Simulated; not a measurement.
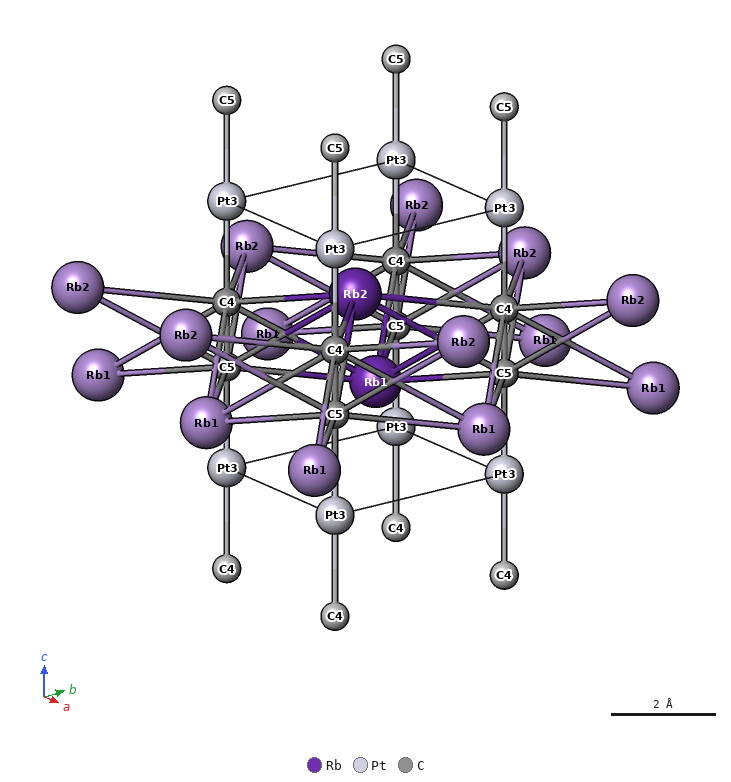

**Figure 1.** The structure (ball-and-stick view of the cell of the calculation, seen slightly off an axis; neighbours outside the cell are drawn fainter; atoms are numbered from 1 in the order of the input). An atom can appear more than once, as a periodic image.

Rb₂PtC₂: band-structure calculation (part 1 of 2)

System: Rb₂PtC₂ (P-3m1, 5 atoms in the cell).
Method: DFT, HSE06, plane waves, PAW, no spin polarisation (unnamed code).

The structure derives from a Materials Project entry. The geometry comes from this level: r2SCAN. Figures and captions count atoms from 1; the log counts them from 0 in places.

Input file
```yaml
crystal:
  lattice:
    - [5.3875863595, 0.0, 0.0]
    - [-2.6937931797, 4.6657866524, 0.0]
    - [0.0, 0.0, 5.220752155]
  atoms:
    - { symbol: Rb, position: [0.3333333333, 0.6666666667, 0.2801155391] }
    - { symbol: Rb, position: [0.6666666667, 0.3333333333, 0.7198844609] }
    - { symbol: Pt, position: [0.0, 0.0, 0.0] }
    - { symbol: C, position: [0.0, 0.0, 0.6210510204] }
    - { symbol: C, position: [0.0, 0.0, 0.3789489796] }
kpoints:
  mp_grid: { grid: [6, 6, 4] }
  band_path:
    path:
      - [0.0, 0.0, 0.0]
      - [0.5, 0.0, 0.0]
      - [0.3333333333, 0.3333333333, 0.0]
      - [0.0, 0.0, 0.5]
      - [0.5, 0.0, 0.5]
      - [0.3333333333, 0.3333333333, 0.5]
      - [0.0, 0.5, 0.5]
    npoints: 1
hamiltonian:
  xc: hse06
scf:
  occupations: { method: fixed }
  n_extra_bands: 5
output:
  forces: true
  stress: true
  eigenvalues: true
  write_density: true
  write_potential: true
  elf: true
  volumetric_format: npy
```

Run on 4 threads of Intel Xeon (Granite Rapids), 96 GiB of memory available, shared host.

Launch command:
```bash
dft run input.yaml --threads 4 --pin off --max-ram 5529MiB --backend cpu --events-out ev --progress --plain --runs-dir out
```

What the program printed
```
Warning: output.stress: scf.convergence.dr2_threshold = 1e-7 eV (the SCF's general default) is looser than the 5e-10 eV advised for a printed stress (1e-10 eV for each atom of the cell: 5). What an SCF threshold leaves in a stress goes as its square root, and in the free energy as the threshold itself, and one threshold admits the most on a small cell: of the crystals measured, under no hybrid functional and no lock of the moments, on runs that ended without the residual-converged pass, on stresses that held no estimate of that error, the worst erred by over 100 MPa in a component at 1e-7 eV an atom and by under 5 at 1e-10. Set scf.convergence.dr2_threshold to 5e-10 eV or tighter. The threshold is an SCF's pass mark: one that does not reach it within its budget of iterations ends unconverged, or closes short of it on a stop that the run arms, and scf.convergence.dr2_threshold's page says what that costs each kind of run
Warning: output.stress: scf.exx.energy_threshold = 1e-6 eV is looser than the 5e-8 eV advised for a stress under a hybrid functional (1e-8 eV for each atom of the cell: 5). Every SCF of the exchange loop can meet its threshold on dr2 while the loop round them stops early: no threshold on dr2 bounds what that leaves in the stress. Set scf.exx.energy_threshold to 5e-8 eV or tighter. The threshold is the loop's pass mark: a loop that does not reach it within its budget of cycles ends unconverged, and scf.exx.energy_threshold's page has the law
scf.n_extra_bands = 5 over 22 filled bands (N_el = 44.0): the run solves 27 bands
Engine: dft, x86_64-unknown-linux-gnu
Pseudopotentials: kind: paw
Pseudopotential: Rb, paw, valence charge 9, recommended cutoff 420 eV (normal), Rb.paw
Pseudopotential: Pt, paw, valence charge 18, recommended cutoff 420 eV (normal), Pt.paw
Pseudopotential: C, paw, valence charge 4, recommended cutoff 420 eV (normal), C.paw
Functional definition: HSE06
  parameter a = 0.25
  parameter omega = 0.11/bohr
  exchange = pbe_x - a*pbe_x_sr(omega) + a*exact_x_sr(omega)
  correlation = pbe_c
davidson cushion auto → on  (no smearing: the cushion is to keep the highest requested band from converging to the state above it; pin scf.eigensolver.cushion to override)
Crystal: 5 atoms, lattice volume = 131.236 Å³
Basis set: ecut = 420 eV, 2579 PW (Γ), exchange–correlation on 80×80×72 points (8 copies of the dense FFT grid, shifted against one another)
Bands: 27, of which v1, the nominal top of the filled ones, is band 22 counted from 1 (21 counted from 0)
Symmetry: 12 space group operations
Space group: P-3m1 (ITA 164), of the structure as read, at distance tolerance 5.1e-5 Å
k-points: 24 of 144
Non-local potential: Rb, projectors of the file, l = 0: 3, l = 1: 2, l = 2: 2
Non-local potential: Pt, projectors of the file, l = 0: 3, l = 1: 2, l = 2: 2, l = 3: 1
Non-local potential: C, projectors of the file, l = 0: 2, l = 1: 2, l = 2: 1
PAW form: soft (Blöchl's): semilocal exchange-correlation on the pseudo side does not see the compensation charge
PAW frozen core: Rb, regenerated for the run's functional, and the local potential with it (the file was generated under x = pbe(κ = 0.804, μ = 0.2195149727645171), c = pbe(β = 0.06672455060314922))
PAW frozen core: Pt, regenerated for the run's functional, and the local potential with it (the file was generated under x = pbe(κ = 0.804, μ = 0.2195149727645171), c = pbe(β = 0.06672455060314922))
PAW frozen core: C, regenerated for the run's functional, and the local potential with it (the file was generated under x = pbe(κ = 0.804, μ = 0.2195149727645171), c = pbe(β = 0.06672455060314922))
PAW one-centre angular grid: Rb, 110 points (default); XC on 64 Gauss nodes
PAW one-centre angular grid: Pt, 590 points (default); XC on 64 Gauss nodes
PAW one-centre angular grid: C, 110 points (default); XC on 64 Gauss nodes
Initial density: superposition of atomic densities (neutral atoms: chi_scale 0, normalization atom), corrected by the library's trained network
Initial wavefunctions: pseudopotential atomic-orbital guess
Functional: x = pbe(κ = 0.804, μ = 0.2195149727645171), c = pbe(β = 0.06672455060314922), warm-up for x = pbe(κ = 0.804, μ = 0.2195149727645171) + 0.25 (exact − pbe) at short range (hse, ω = 0.20786987370883472 Å⁻¹), c = pbe(β = 0.06672455060314922); HSE06 as pw.x's `hse` composes it (authors' and Libxc's form: `xc: wpbeh`)
SCF iter   1: F=—  HF=-19559.923700 eV  |F-HF|=—  |Δ(HF+E_count)|=         —  Δρ=2.91e-3  dr2=1.54e-2  ethr=1.77e-3  ⟨swp⟩=10.0  Hψ=3088  notcnv=0
preconditioner: auto → none  [insulator: Δε(μ)=1.075 eV  Ē_g=10.348 eV  n_scr=20 (ndim 8)  ℏωp=18.3 eV  f_vac=0.121]
SCF iter   2: F=—  HF=-19559.928199 eV  |F-HF|=—  |Δ(HF+E_count)|=   4.50e-3  Δρ=3.12e-3  dr2=2.22e-2  ethr=3.49e-5  ⟨swp⟩=4.9  Hψ=2114  notcnv=0  defer=1
iter 3 solved again at ethr=4.10e-7 eV; its pass at ethr=3.49e-5 eV (dr2=1.81e-4 eV) is discarded
SCF iter   3: F=—  HF=-19559.924082 eV  |F-HF|=—  |Δ(HF+E_count)|=   4.12e-3  Δρ=4.64e-4  dr2=1.86e-4  ethr=4.10e-7  ⟨swp⟩=4.5  Hψ=3485  notcnv=0  defer=5
SCF iter   4: F=-19559.924498 eV  HF=-19559.924463 eV  |F-HF|=3.57e-5  |Δ(HF+E_count)|=   3.81e-4  Δρ=1.16e-4  dr2=1.12e-5  ethr=4.10e-7  ⟨swp⟩=4.0  Hψ=1797  notcnv=0
SCF 1 stopped early in 4 iterations: F = -19559.924498 eV  dr2 = 1.12e-5
  greatest PAW one-centre occupation: 1.000 electrons in one spin orbital (limit 2), on the Pt atom at site 2 (counted from 0), in its partial waves of l = 0
Initial density: handed on by an earlier stage of this run
Initial wavefunctions: those handed on with the density
Functional: x = pbe(κ = 0.804, μ = 0.2195149727645171) + 0.25 (exact − pbe) at short range (hse, ω = 0.20786987370883472 Å⁻¹), c = pbe(β = 0.06672455060314922); HSE06 as pw.x's `hse` composes it (authors' and Libxc's form: `xc: wpbeh`)
Exchange kernel: α = 0.2500, screened, ω = 0.2079 Å⁻¹, Wigner–Seitz truncation, v(0) = 1046.6044 eV·Å³, q-mesh 6×6×4, nearest image of the exchange supercell L = 20.88 Å, pair-density grid 24×24×24, without the augmentation charges, whose exchange is taken in its separable form by FFT convolution over the k-point mesh (sized by the pseudopotential files, 32×32×36 at the most), smooth part of the exact exchange by density-matrix convolution
Frozen-core exchange: fock
SCF iter   1: F=—  HF=-19567.178226 eV  |F-HF|=—  |Δ(HF+E_count)|=         —  Δρ=8.72e-3  dr2=1.72e-1  ethr=2.54e-7  ⟨swp⟩=8.6  Hψ=3888  notcnv=0
preconditioner: auto → none  [insulator: Δε(μ)=1.993 eV  Ē_g=11.949 eV  n_scr=20 (ndim 8)  ℏωp=18.3 eV  f_vac=0.119]
SCF iter   2: F=—  HF=-19567.165460 eV  |F-HF|=—  |Δ(HF+E_count)|=   1.28e-2  Δρ=7.61e-3  dr2=1.35e-1  ethr=2.54e-7  ⟨swp⟩=7.9  Hψ=3501  notcnv=0  defer=1
SCF iter   3: F=—  HF=-19567.137376 eV  |F-HF|=—  |Δ(HF+E_count)|=   2.81e-2  Δρ=1.77e-3  dr2=3.12e-3  ethr=2.54e-7  ⟨swp⟩=6.1  Hψ=2958  notcnv=0
SCF iter   4: F=—  HF=-19567.148691 eV  |F-HF|=—  |Δ(HF+E_count)|=   1.13e-2  Δρ=8.51e-4  dr2=1.15e-3  ethr=2.54e-7  ⟨swp⟩=5.5  Hψ=2584  notcnv=0
SCF iter   5: F=—  HF=-19567.148397 eV  |F-HF|=—  |Δ(HF+E_count)|=   2.94e-4  Δρ=1.39e-4  dr2=4.14e-5  ethr=2.54e-7  ⟨swp⟩=4.6  Hψ=2104  notcnv=0
SCF iter   6: F=—  HF=-19567.148652 eV  |F-HF|=—  |Δ(HF+E_count)|=   2.55e-4  Δρ=1.69e-4  dr2=1.37e-5  ethr=4.77e-8  ⟨swp⟩=5.3  Hψ=2142  notcnv=0  defer=3
SCF iter   7: F=-19567.148648 eV  HF=-19567.148649 eV  |F-HF|=5.95e-7  |Δ(HF+E_count)|=   3.66e-6  Δρ=4.74e-5  dr2=1.44e-6  ethr=3.04e-8  ⟨swp⟩=2.6  Hψ=1455  notcnv=0
SCF 2 stopped early in 7 iterations: F = -19567.148648 eV  dr2 = 1.44e-6
  Residual-converged pass: ⟨swp⟩=4.0  Hψ=2088  notcnv=0  max |occ|·‖R‖ = 6.5e-6 eV (tolerance 6.7e-6 eV)  dr2=1.38e-6  dr2_onsite=7.46e-8  max |Δocc| = 0.0e0
hybrid outer 1: dexx = +1.387e-2 eV, tail = 3.21e-5 eV
Exchange kernel: α = 0.2500, screened, ω = 0.2079 Å⁻¹, Wigner–Seitz truncation, v(0) = 1046.6044 eV·Å³, q-mesh 6×6×4, nearest image of the exchange supercell L = 20.88 Å, pair-density grid 24×24×24, without the augmentation charges, whose exchange is taken in its separable form by FFT convolution over the k-point mesh (sized by the pseudopotential files, 32×32×36 at the most), smooth part of the exact exchange by density-matrix convolution
Frozen-core exchange: fock
SCF iter   1: F=—  HF=-19567.148637 eV  |F-HF|=—  |Δ(HF+E_count)|=         —  Δρ=5.88e-5  dr2=2.40e-6  ethr=3.64e-7  ⟨swp⟩=4.2  Hψ=1675  notcnv=0
preconditioner: auto → none  [insulator: Δε(μ)=1.844 eV  Ē_g=11.890 eV  n_scr=20 (ndim 8)  ℏωp=18.3 eV  f_vac=0.128]
SCF iter   2: F=—  HF=-19567.148636 eV  |F-HF|=—  |Δ(HF+E_count)|=   5.13e-7  Δρ=1.84e-5  dr2=1.58e-7  ethr=4.39e-9  ⟨swp⟩=4.0  Hψ=1791  notcnv=0  defer=1
SCF iter   3: F=—  HF=-19567.148637 eV  |F-HF|=—  |Δ(HF+E_count)|=   4.26e-7  Δρ=4.26e-6  dr2=1.19e-8  ethr=2.15e-10  ⟨swp⟩=5.9  Hψ=2117  notcnv=0  defer=20
SCF iter   4: F=-19567.148637 eV  HF=-19567.148637 eV  |F-HF|=8.69e-10  |Δ(HF+E_count)|=   1.51e-8  Δρ=1.51e-6  dr2=1.44e-9  ethr=2.25e-11  ⟨swp⟩=5.7  Hψ=1932  notcnv=0  defer=23
SCF 3 converged in 4 iterations: F = -19567.148637 eV  dr2 = 1.44e-9
  Residual-converged pass: ⟨swp⟩=3.3  Hψ=1844  notcnv=0  max |occ|·‖R‖ = 7.0e-7 eV (tolerance 7.0e-7 eV)  dr2=1.44e-9  dr2_onsite=1.05e-10  max |Δocc| = 0.0e0
```

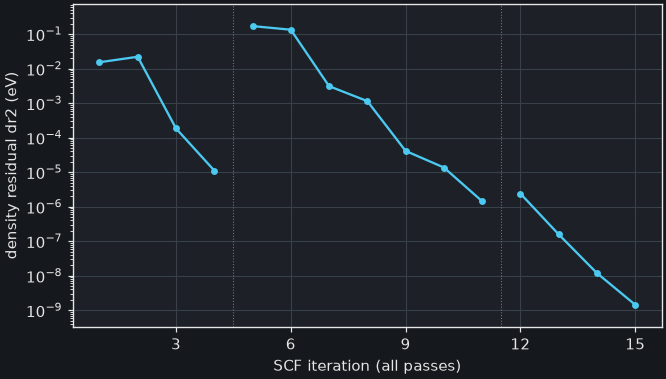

**Figure 2.** Convergence of the self-consistent field: density residual dr2 against the SCF iteration. The run starts with a semilocal functional; after that each stretch between dotted lines is one SCF of the hybrid functional between two exact rebuilds of the exchange operator by the outer loop. Early passes are stopped at a loose threshold. The passes take 4, 7 and 4 iterations.

```
hybrid outer 2: dexx = +8.401e-7 eV, tail = 2.25e-8 eV, Δε = 1.54e-3 eV (about 4.24e-5 eV left of the loop's levels), ΔF = 1.08e-3 eV/Å (tail 3.94e-4)
NSCF: frozen V_eff on 7 k-points
hybrid SCF converged: 2 outer / 11 inner (+4 warm-up), last move |dexx| = 8.40e-7 eV, tail = 2.25e-8 eV
Stability not checked: this state was not tested for a lower state beside it, because the functional holds exact exchange (a hybrid, or Hartree-Fock), whose exchange loop this test does not read (fock_operator; see scf.lower_state_search)
Free energy (F): -19567.148637 eV
Frozen-core exchange: fock
Harris-Foulkes:  -19567.148637 eV  (|F-HF|=8.69e-10)
Internal energy: -19567.148637 eV  (E = F + TS)
E sigma→0 (E₀):  -19567.148637 eV
Fermi energy:    5.632566 eV
--- Per-component energies (eV) ---
  E_band       = -625.845014
  E_kinetic    = 1202.036093
  E_local      = -4620.189555  (includes V_loc(G=0)·N_el)
  E_nonlocal   = 601.277960
  E_hartree    = 1673.247602
  E_xc         = -496.220479
  E_vxc        = -553.545507  (∫ρ·V_xc dr)
  E_exx        = -121.081972  (= α·E_x^exact, valence–valence)
  E_paw        = -14897.478457  (= ΣΔE_a)
  E_vpaw       = -359.753459  (= ΣTr[D̂ρ^β])
  E_aug_tail   = 0.000215  (compensation charges beyond the density's cutoff)
  E_ewald      = -2905.939611
  E_core_change = -2.800434  (= ΣΔE_core)
  E_smearing   = -0.000000  (= −TS)
  E_closure    = -0.000000  (closes the sum)
  Σ components = -19567.148637   (vs F -19567.148637, Δ=0.00e0)
--- Forces (eV/Å), atoms counted from 1 ---
  atom   1  Rb    -0.00000000     0.00000000    -0.01896194
  atom   2  Rb     0.00000000    -0.00000000     0.01896194
  atom   3  Pt    -0.00000000     0.00000000     0.00000000
  atom   4  C      0.00000000    -0.00000000    -0.55078270
  atom   5  C      0.00000000     0.00000000     0.55078270
  max |Σ_I F_I| component: 1.73e-18 eV/Å
--- Stress (GPa, compression-positive) ---
        0.421401      -0.000000      -0.000000
       -0.000000       0.421401       0.000000
       -0.000000       0.000000      -0.002123
  P = ⅓ Tr σ = 0.2802 GPa (2.802 kbar)
--- Band table (eV; the first three rows and the last of 24) ---
  k-point 0: bands = ["-95.2554", "-48.5951", "-48.0450", "-48.0450", "-23.5837", "-23.4969", "-9.5559", "-6.7404", "-6.6259", "-6.6259", "-6.3727", "-6.3624", "-6.3624", "-1.2742", "-0.2441", "2.5451", "2.5451", "2.8499", "2.8499", "3.4148", "3.8714", "3.8714", "9.8946", "9.9321", "11.3448", "11.3448", "11.7395"]
  k-point 1: bands = ["-95.2554", "-48.5954", "-48.0449", "-48.0449", "-23.5744", "-23.5053", "-9.4534", "-6.7059", "-6.5920", "-6.5920", "-6.4465", "-6.3946", "-6.3946", "-2.6841", "1.4960", "1.5984", "1.5984", "3.5373", "3.8617", "3.8617", "4.3568", "4.3568", "9.6095", "9.6095", "9.7857", "10.7470", "12.2964"]
```

The HSE06 single point behind this (5 atoms in its input) took 77 s of wall time on 4 threads of Intel Xeon 6975P-C (Granite Rapids). The machine was shared with other jobs. The unnamed code was a development build.
